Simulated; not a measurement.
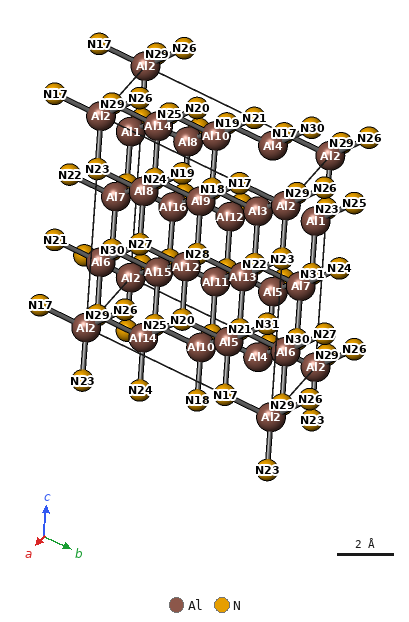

Fig. 1: The structure of run A (ball-and-stick view of the cell of the calculation, seen slightly off an axis; bonded neighbours outside the cell are drawn too; atoms are numbered from 1 in the order of the input). An atom can appear more than once, as a periodic image.

## Two runs on Al$_{16}$N$_{15}$

System: Al$_{16}$N$_{15}$ (defect cell, 31 atoms in the cell).
Method of run A: DFT PBE, scalar-relativistic, plane waves, PAW, spin-polarised.

The structure derives from a Materials Project entry. Text and figures count atoms from 1; the logs count them from 0 in places.

The input, run A:
```yaml
crystal:
  lattice:
    - [-4.4031742015, -4.4031742015, 4.4031742015]
    - [4.4031742015, -4.4031742015, -4.4031742015]
    - [4.4031742015, 4.4031742015, 4.4031742015]
  atoms:
    - { symbol: Al, position: [0.25, 0.0008411085, 0.75], spin: 0.75 }
    - { symbol: Al, position: [0.0016204361, 0.0006365409, 0.0006365409] }
    - { symbol: Al, position: [0.5008411085, 0.75, 0.75], spin: 0.75 }
    - { symbol: Al, position: [0.25, 0.75, 0.0008411085], spin: 0.75 }
    - { symbol: Al, position: [-0.0006365409, 0.75, 0.2509838952] }
    - { symbol: Al, position: [0.7490161048, -0.0016204361, 0.2490161048] }
    - { symbol: Al, position: [0.5006365409, 0.0006365409, 0.5016204361] }
    - { symbol: Al, position: [-0.0006365409, 0.2509838952, 0.75] }
    - { symbol: Al, position: [0.7509838952, 0.4993634591, 0.75] }
    - { symbol: Al, position: [0.5006365409, 0.5016204361, 0.0006365409] }
    - { symbol: Al, position: [0.25, 0.4993634591, 0.2509838952] }
    - { symbol: Al, position: [-0.0008411085, 0.4991588915, 0.4991588915], spin: 0.75 }
    - { symbol: Al, position: [0.7509838952, 0.75, 0.4993634591] }
    - { symbol: Al, position: [0.7490161048, 0.2490161048, -0.0016204361] }
    - { symbol: Al, position: [0.4983795639, 0.2490161048, 0.2490161048] }
    - { symbol: Al, position: [0.25, 0.2509838952, 0.4993634591] }
    - { symbol: "N", position: [3.4391e-05, 0.75, -6.4691e-05] }
    - { symbol: "N", position: [0.499935309, 0.500034391, 0.75] }
    - { symbol: "N", position: [0.25, 0.500034391, -6.4691e-05] }
    - { symbol: "N", position: [6.4691e-05, 0.500064691, 0.250099082] }
    - { symbol: "N", position: [0.75, 0.75, 0.25] }
    - { symbol: "N", position: [0.499935309, 0.75, 0.500034391] }
    - { symbol: "N", position: [3.4391e-05, -6.4691e-05, 0.75] }
    - { symbol: "N", position: [0.75, 0.25, 0.75] }
    - { symbol: "N", position: [0.499965609, 0.249900918, -3.4391e-05] }
    - { symbol: "N", position: [0.25, 0.25, 0.25] }
    - { symbol: "N", position: [6.4691e-05, 0.250099082, 0.500064691] }
    - { symbol: "N", position: [0.750099082, 0.500064691, 0.500064691] }
    - { symbol: "N", position: [0.749900918, -3.4391e-05, -3.4391e-05] }
    - { symbol: "N", position: [0.499965609, -3.4391e-05, 0.249900918] }
    - { symbol: "N", position: [0.25, -6.4691e-05, 0.500034391] }
  host:
    lattice:
      - [0.0, 2.2015871008, 2.2015871008]
      - [2.2015871008, 0.0, 2.2015871008]
      - [2.2015871008, 2.2015871008, 0.0]
    atoms:
      - { symbol: Al, position: [0.0, 0.0, 0.0] }
      - { symbol: "N", position: [0.75, 0.75, 0.75] }
basis:
  ecutwfc: 420
  xc_grid: 2
kpoints:
  mp_grid: { grid: [4, 4, 4], shift: [0.5, 0.5, 0.5] }
hamiltonian:
  xc: pbe
scf:
  occupations: { method: gaussian, width: 0.01 }
output:
  forces: true
  stress: false
  eigenvalues: true
  populations: true
  charged_corrections:
    defect_position: [0.25, 0.75, 0.75]
    epsilon: [[8.6591, 0.0, 0.0], [0.0, 8.6591, 0.0], [0.0, 0.0, 8.6591]]
  write_density: true
  write_potential: true
  elf: true
  volumetric_format: npy
magnetization:
  spin_polarized: true
relax:
  adjacent_minimum: "off"
  f_tol: 0.025
  max_steps: 45
```

Launched with:
```bash
dft run input.yaml --threads 4 --pin off --max-ram 10240MiB --backend cpu --events-out ev --progress --plain --runs-dir out
```

Hardware: 4 threads of Arm Neoverse V1, 24 GiB of memory available, shared host.

Output, shortened to warnings, some set-up lines, iterations and results (run A):
```
Basis set: ecut = 420 eV, 6699 PW (Γ), exchange–correlation on 108×108×108 points (8 copies of the dense FFT grid, shifted against one another)
Symmetry: 24 space group operations
k-points: 6 of 64 (time reversal used)
Initial density: superposition of atomic densities (chi_scale 0.1, normalization cell, long waves kept (reshape's long-wave potential 0.14 eV rms))
[...]
SCF iter   1: F=—  HF=-14417.758347 eV  |F-HF|=—  |Δ(HF+E_count)|=         —  Δρ=6.51e-2 (↑6.49e-2 ↓6.51e-2)  dr2=7.19e1  dr2_m=9.21e-2  M=1.000 μB ∫|m|=1.082 μB  β_m=0.30  …
SCF iter   2: F=—  HF=-14401.557205 eV  |F-HF|=—  |Δ(HF+E_count)|=    1.62e1  Δρ=3.02e-2 (↑2.97e-2 ↓3.02e-2)  dr2=1.53e1  dr2_m=5.14e-2  M=0.814 μB ∫|m|=0.912 μB  β_m=0.30  …
SCF iter   3: F=—  HF=-14397.889141 eV  |F-HF|=—  |Δ(HF+E_count)|=    3.67e0  Δρ=1.65e-2 (↑1.60e-2 ↓1.65e-2)  dr2=1.78e0  dr2_m=2.74e-2  M=0.812 μB ∫|m|=0.888 μB  β_m=0.30  …
SCF iter   4: F=—  HF=-14397.665697 eV  |F-HF|=—  |Δ(HF+E_count)|=   2.23e-1  Δρ=2.97e-3 (↑2.59e-3 ↓2.97e-3)  dr2=3.21e-2  dr2_m=1.34e-2  M=0.812 μB ∫|m|=0.864 μB  β_m=0.30  …
SCF iter   5: F=—  HF=-14397.695886 eV  |F-HF|=—  |Δ(HF+E_count)|=   3.02e-2  Δρ=1.89e-3 (↑1.85e-3 ↓1.89e-3)  dr2=6.27e-3  dr2_m=7.27e-3  M=0.812 μB ∫|m|=0.849 μB  β_m=0.30  …
[... 9 lines ...]
SCF iter   1: F=—  HF=-14397.722397 eV  |F-HF|=—  |Δ(HF+E_count)|=         —  Δρ=1.13e-6 (↑1.13e-6 ↓9.82e-7)  dr2=1.35e-9  dr2_m=3.29e-9  M=0.812 μB ∫|m|=0.821 μB  β_m=0.30  …
SCF iter   2: F=-14397.722397 eV  HF=-14397.722397 eV  |F-HF|=2.93e-9  |Δ(HF+E_count)|=   2.61e-9  Δρ=8.69e-7 (↑8.69e-7 ↓8.04e-7)  dr2=7.95e-10  dr2_m=2.07e-9  M=0.812 μB …
SCF iter   3: F=-14397.722397 eV  HF=-14397.722397 eV  |F-HF|=7.46e-11  |Δ(HF+E_count)|=   4.21e-9  Δρ=1.61e-7 (↑1.61e-7 ↓9.63e-8)  dr2=1.15e-10  dr2_m=2.88e-11  M=0.812 μB …
SCF 2 converged in 3 iterations: F = -14397.722397 eV  dr2 = 1.15e-10
relax step   2: F+E_penalty+E_count = -14397.72239696 eV  Δ(F+E_penalty+E_count) = -2.014e-9 eV  max|allowed force component| = 9.949e-3 eV/Å  Δτ_max = 0.0000 Å  (3 SCF …
SCF converged after 3 iterations
Magnetization: 0.8125 μB (61.9062 up, 61.0938 down)
Absolute magnetization: 0.8213 μB (∫|ρ↑−ρ↓|, with the PAW one-centre terms)
Spin contamination: 0.0018 ħ² per cell (⟨S²⟩ above its minimum at these occupations)
Per-site moments (μB) at R_I (Å): [(0.012037339297364592, 0.7854315618453198), (0.0018998308860676027, 0.7834561796844451), (0.012037339297364585, 0.7854315618453197), (0.01203733929736458, 0.7854315618453194), (0.0018998308860675548, 0.7834561796844457), (0.0018998308860676218, …
Free energy (F): -14397.722397 eV
Harris-Foulkes:  -14397.722397 eV  (|F-HF|=7.46e-11)
Internal energy: -14397.722394 eV  (E = F + TS)
E sigma→0 (E₀):  -14397.722395 eV
Entropy (-TS):   -0.000003 eV (-0.000 meV/atom)
Fermi energy:    10.177225 eV
--- Per-component energies (eV) ---
  E_band       = 194.551488
  E_kinetic    = 2395.912709
  E_local      = -3575.748612  (includes V_loc(G=0)·N_el)
  E_nonlocal   = 839.704686
  E_hartree    = 1262.243761
  E_xc         = -1560.733467
  E_vxc        = -1639.940231  (∫ρ·V_xc dr)
  E_paw        = -9392.102081  (= ΣΔE_a)
  E_vpaw       = -349.866185  (= ΣTr[D̂ρ^β])
  E_aug_tail   = 0.001446  (compensation charges beyond the density's cutoff)
  E_ewald      = -4367.000836
  E_smearing   = -0.000003  (= −TS)
  E_closure    = -0.000000  (closes the sum)
  Σ components = -14397.722397   (vs F -14397.722397, Δ=0.00e0)
--- Forces (eV/Å), atoms counted from 1 ---
  atom   1  Al     0.00867489    -0.00867489    -0.00867489
  atom   2  Al    -0.00994874     0.00366269    -0.00366269
[...]
```

For run B the input was changed thus:
```diff
-    - { symbol: Al, position: [0.25, 0.0008411085, 0.75], spin: 0.75 }
+    - { symbol: Al, position: [0.25, 0.0008411085, 0.75] }
-    - { symbol: Al, position: [0.5008411085, 0.75, 0.75], spin: 0.75 }
-    - { symbol: Al, position: [0.25, 0.75, 0.0008411085], spin: 0.75 }
+    - { symbol: Al, position: [0.5008411085, 0.75, 0.75] }
+    - { symbol: Al, position: [0.25, 0.75, 0.0008411085] }
-    - { symbol: Al, position: [-0.0008411085, 0.4991588915, 0.4991588915], spin: 0.75 }
+    - { symbol: Al, position: [-0.0008411085, 0.4991588915, 0.4991588915] }
+total_charge: 1
-  populations: true
-magnetization:
-  spin_polarized: true
```

What does this change do to the results?

The total energies belong to different systems, so their difference says nothing on which is more stable or more accurate. A gap of 2.81 eV opens on the mesh, where run A has none. A charged cell is computed with a uniform neutralising background, so its energy and pressure depend on the cell and aren't those of a real crystal. The SCF takes 22 iterations over all geometry steps against 15. The two runs start from different initial densities, which also moves the count.

Output, shortened to warnings, some set-up lines, iterations and results (run B):
```
Basis set: ecut = 420 eV, 6699 PW (Γ), exchange–correlation on 108×108×108 points (8 copies of the dense FFT grid, shifted against one another)
Symmetry: 24 space group operations
k-points: 6 of 64 (time reversal used)
Initial density: superposition of atomic densities (neutral atoms scaled as one to the charged cell's electrons: chi_scale 0, normalization atom), corrected by the library's trained network
[...]
SCF iter   1: F=—  HF=-14408.091077 eV  |F-HF|=—  |Δ(HF+E_count)|=         —  Δρ=1.30e-2  dr2=1.09e0  ethr=1.77e-3  ⟨swp⟩=6.0  Hψ=2495  notcnv=0  defer=72
SCF iter   2: F=—  HF=-14407.805332 eV  |F-HF|=—  |Δ(HF+E_count)|=   2.86e-1  Δρ=3.50e-3  dr2=1.24e-1  ethr=8.92e-4  ⟨swp⟩=3.0  Hψ=998  notcnv=0  defer=144
SCF iter   3: F=—  HF=-14407.770934 eV  |F-HF|=—  |Δ(HF+E_count)|=   3.44e-2  Δρ=1.78e-3  dr2=2.98e-2  ethr=1.02e-4  ⟨swp⟩=2.0  Hψ=471  notcnv=0  defer=144
SCF iter   4: F=—  HF=-14407.760572 eV  |F-HF|=—  |Δ(HF+E_count)|=   1.04e-2  Δρ=3.45e-4  dr2=5.29e-4  ethr=2.44e-5  ⟨swp⟩=3.0  Hψ=836  notcnv=0  defer=144
SCF iter   5: F=—  HF=-14407.760450 eV  |F-HF|=—  |Δ(HF+E_count)|=   1.22e-4  Δρ=8.05e-5  dr2=2.32e-5  ethr=4.34e-7  ⟨swp⟩=2.0  Hψ=875  notcnv=0  defer=144
[... 20 lines ...]
SCF iter   4: F=—  HF=-14407.864758 eV  |F-HF|=—  |Δ(HF+E_count)|=   8.28e-5  Δρ=2.94e-5  dr2=3.15e-6  ethr=1.07e-8  ⟨swp⟩=2.0  Hψ=753  notcnv=0  defer=150
SCF iter   5: F=—  HF=-14407.864758 eV  |F-HF|=—  |Δ(HF+E_count)|=   3.77e-7  Δρ=1.19e-5  dr2=5.49e-7  ethr=2.58e-9  ⟨swp⟩=2.5  Hψ=638  notcnv=0  defer=150
SCF iter   6: F=-14407.864757 eV  HF=-14407.864757 eV  |F-HF|=1.57e-8  |Δ(HF+E_count)|=   6.33e-8  Δρ=2.97e-6  dr2=2.98e-8  ethr=8.20e-11  ⟨swp⟩=16.3  Hψ=3848  notcnv=0
SCF 4 converged in 6 iterations: F = -14407.864757 eV  dr2 = 2.98e-8
relax step   4: F+E_penalty+E_count = -14407.86475745 eV  Δ(F+E_penalty+E_count) = -2.779e-3 eV  max|allowed force component| = 1.365e-3 eV/Å  Δτ_max = 0.0048 Å  (6 SCF …
SCF converged after 6 iterations
Free energy (F): -14407.864757 eV
Harris-Foulkes:  -14407.864757 eV  (|F-HF|=1.57e-8)
Internal energy: -14407.864757 eV  (E = F + TS)
E sigma→0 (E₀):  -14407.864757 eV
Fermi energy:    8.626541 eV
--- Per-component energies (eV) ---
  E_band       = 187.766512
  E_kinetic    = 2381.957117
  E_local      = -3598.394263  (includes V_loc(G=0)·N_el)
  E_nonlocal   = 837.298530
  E_hartree    = 1271.939993
  E_xc         = -1551.541394
  E_vxc        = -1627.913409  (∫ρ·V_xc dr)
  E_paw        = -9391.303925  (= ΣΔE_a)
  E_vpaw       = -349.066740  (= ΣTr[D̂ρ^β])
  E_aug_tail   = 0.001446  (compensation charges beyond the density's cutoff)
  E_ewald      = -4357.822262
  E_smearing   = -0.000000  (= −TS)
  E_closure    = 0.000000  (closes the sum)
  E_deformation_potential = 16.488622  (in the stress; not in F)
  Σ components = -14407.864757   (vs F -14407.864757, Δ=0.00e0)
--- Forces (eV/Å), atoms counted from 1 ---
  atom   1  Al    -0.00012132     0.00012132     0.00012132
  atom   2  Al    -0.00136469     0.00099343    -0.00099343
  atom   3  Al     0.00012132     0.00012132    -0.00012132
  atom   4  Al    -0.00012132    -0.00012132    -0.00012132
  atom   5  Al    -0.00099343    -0.00099343     0.00136469
  atom   6  Al     0.00099343    -0.00099343    -0.00136469
  atom   7  Al    -0.00099343     0.00136469    -0.00099343
  atom   8  Al    -0.00099343    -0.00136469     0.00099343
  atom   9  Al     0.00099343    -0.00136469    -0.00099343
  atom  10  Al    -0.00099343     0.00099343    -0.00136469
  atom  11  Al     0.00136469    -0.00099343    -0.00099343
  atom  12  Al     0.00012132    -0.00012132     0.00012132
  atom  13  Al     0.00099343     0.00099343     0.00136469
  atom  14  Al     0.00099343     0.00136469     0.00099343
  atom  15  Al    -0.00136469    -0.00099343     0.00099343
  atom  16  Al     0.00136469     0.00099343     0.00099343
  atom  17  N      0.00002808     0.00002808     0.00003779
  atom  18  N     -0.00002808    -0.00003779     0.00002808
  atom  19  N      0.00003779     0.00002808     0.00002808
  atom  20  N     -0.00002808     0.00003779    -0.00002808
  atom  21  N     -0.00000000     0.00000000     0.00000000
  atom  22  N     -0.00002808    -0.00002808     0.00003779
  atom  23  N      0.00002808    -0.00003779    -0.00002808
  atom  24  N     -0.00000000    -0.00000000    -0.00000000
  atom  25  N      0.00002808    -0.00002808    -0.00003779
  atom  26  N      0.00000000     0.00000000     0.00000000
  atom  27  N     -0.00002808     0.00002808    -0.00003779
  atom  28  N     -0.00003779     0.00002808    -0.00002808
  atom  29  N     -0.00003779    -0.00002808     0.00002808
[...]
```

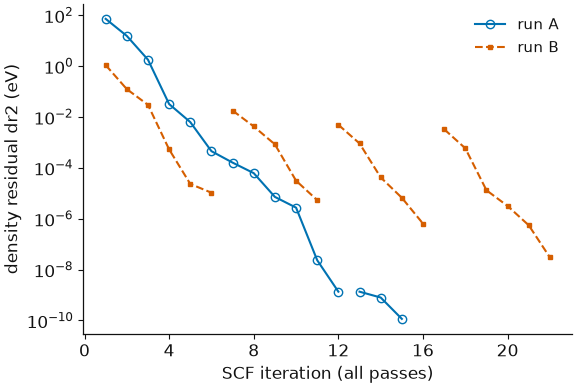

Fig. 2: Convergence of the two runs: density residual dr2 against the SCF iteration. A break in a curve parts two SCF passes. Run A takes 15 iterations in all, and run B takes 22.

The two runs side by side:

| quantity | run A | run B |
| --- | --- | --- |
| outcome | converged | converged |
| free energy per atom (eV) | −464.4427 | −464.7698 |
| gap on the mesh (eV) | 0.00 | 2.81 |
| net moment of the cell (μB) | 0.81 | – |
| absolute moment of the cell (μB) | 0.82 | – |
| largest force (eV/Å) | 0.015 | 0.002 |
| SCF iterations | 15 | 22 |
| irreducible k-points | 6 | 6 |
| wall time (shared host) | 48 s | 35 s |

For run B: The cell is charged and computed with a neutralising background, so its energy and pressure depend on the cell and aren't those of a real crystal.
